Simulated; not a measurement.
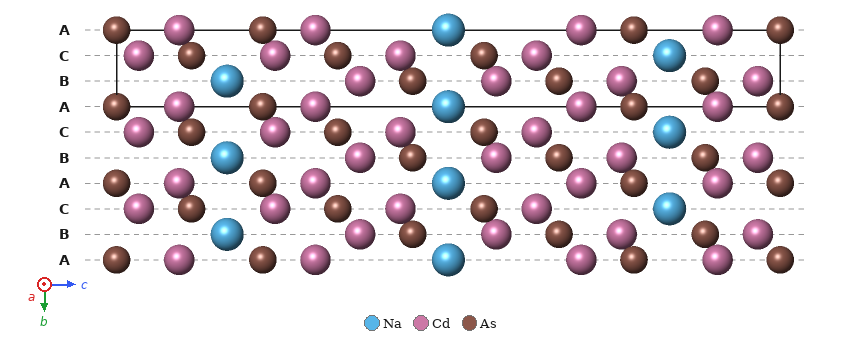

Projection along an edge of the hexagonal mesh, stacking direction c to the right. The dashed lines mark the three columns A (0, 0), B (1/3, 2/3) and C (2/3, 1/3). The sequence starts with the first layer at or above the cell's origin.

System NaCd₄As₃; source of the atomic positions: the end point of a relaxation with the program, DFT, PAW plane waves, pbe.

Read off the stacking sequence over one period.

As(A) – Cd(C) – Cd(A) – As(C) – Na(B) – As(A) – Cd(C) – Cd(A) – As(C) – Cd(B) – Cd(C) – As(B) – Na(A) – As(C) – Cd(B) – Cd(C) – As(B) – Cd(A) – Cd(B) – As(A) – Na(C) – As(B) – Cd(A) – Cd(B) (24 layers in 34.06 Å).

Heights of the layers:

| layer | atoms (column) | height (Å) | to next (Å) |
| --- | --- | --- | --- |
| 1 | As(A) | 0.00 | 1.15 |
| 2 | Cd(C) | 1.15 | 2.07 |
| 3 | Cd(A) | 3.22 | 0.63 |
| 4 | As(C) | 3.85 | 1.83 |
| 5 | Na(B) | 5.68 | 1.83 |
| 6 | As(A) | 7.51 | 0.63 |
| 7 | Cd(C) | 8.14 | 2.07 |
| 8 | Cd(A) | 10.21 | 1.15 |
| 9 | As(C) | 11.35 | 1.15 |
| 10 | Cd(B) | 12.50 | 2.07 |
| 11 | Cd(C) | 14.57 | 0.63 |
| 12 | As(B) | 15.20 | 1.83 |
| 13 | Na(A) | 17.03 | 1.83 |
| 14 | As(C) | 18.86 | 0.63 |
| 15 | Cd(B) | 19.49 | 2.07 |
| 16 | Cd(C) | 21.56 | 1.15 |
| 17 | As(B) | 22.71 | 1.15 |
| 18 | Cd(A) | 23.85 | 2.07 |
| 19 | Cd(B) | 25.92 | 0.63 |
| 20 | As(A) | 26.56 | 1.83 |
| 21 | Na(C) | 28.39 | 1.83 |
| 22 | As(B) | 30.22 | 0.63 |
| 23 | Cd(A) | 30.85 | 2.07 |
| 24 | Cd(B) | 32.92 | 1.15 |

Time and hardware: the run behind this (8 atoms in its input) needed 58 s of wall time on 2 threads of Arm Neoverse V2. The command was `dft run input.yaml --threads 2 --pin off --max-ram 3584MiB --backend cpu --events-out ev --progress --plain --runs-dir out`. The host was shared with other jobs. The program was a development build.
